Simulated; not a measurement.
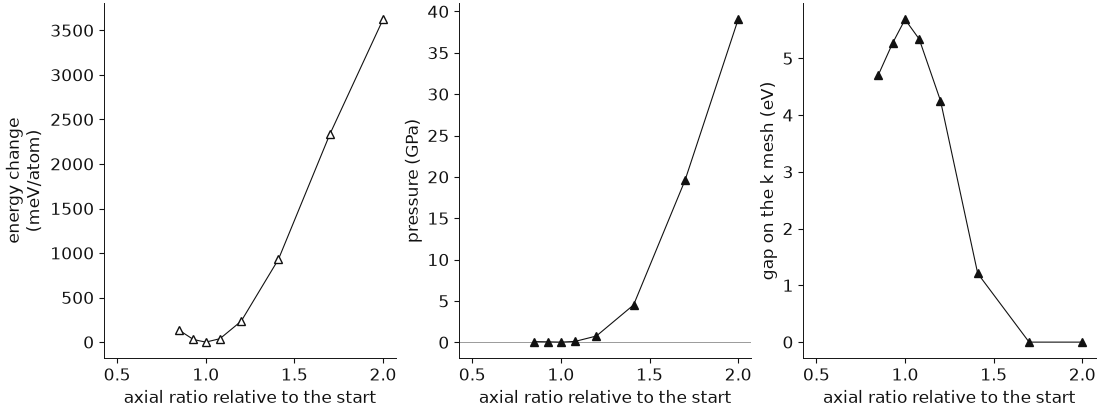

Plotted: energy change, pressure and gap on the k mesh against relative axial ratio for MgO, space group Fm-3m (No. 225).

Starting cell:
```
CELL_PARAMETERS angstrom
0.00000 2.10211 2.10211
2.10211 0.00000 2.10211
2.10211 2.10211 0.00000
ATOMIC_POSITIONS crystal
Mg 0.00000 0.00000 0.00000
O 0.50000 0.50000 0.50000
```

Computed with an electronic-structure code: deformation of a crystal at fixed volume, lengths along the axis scaled against those across it, fractional coordinates fixed, by plane-wave density functional theory with PAW datasets, free energies less that of the undisturbed cell, pressure positive in compression; scalar-relativistic. Level: r2SCAN, no spin polarisation.

- wave cutoff: 500 eV
- k mesh: 10×10×10
- occupations: Gaussian
- smearing width: 0.05 eV
- k shift: (0, 0, 0) (mesh steps)
- start: relaxed
- path: trigonal
- axis direction: (0.5774, 0.5774, 0.5774) (Cartesian unit vector)

The points at relative axial ratio 0.50, 0.60 and 0.71 are left out of the plot. What values does the calculation give there?

| axial ratio relative to the start | energy change (meV/atom) | pressure (GPa) | gap on the k mesh (eV) |
| --- | --- | --- | --- |
| 0.50 | 814 | −4.3 | 3.219 |
| 0.60 | 714 | −2.5 | 3.584 |
| 0.71 | 453 | −0.6 | 3.896 |

Keep in mind: gap closes along the scan on a mesh chosen for the insulator; no spin polarisation, a magnetic state may lie lower.

Time and hardware: 11 of the runs behind this (r2SCAN single point; inputs of 2 atoms) took 2 to 5.8 s of wall time each (median 3.7 s), on one thread of Arm Neoverse V1. Launch command: `dft run input.yaml --threads 1 --pin off --max-ram 2560MiB --backend cpu --events-out ev --progress --plain --runs-dir out`. The hosts were shared, so the times are rough. The program was a development build.
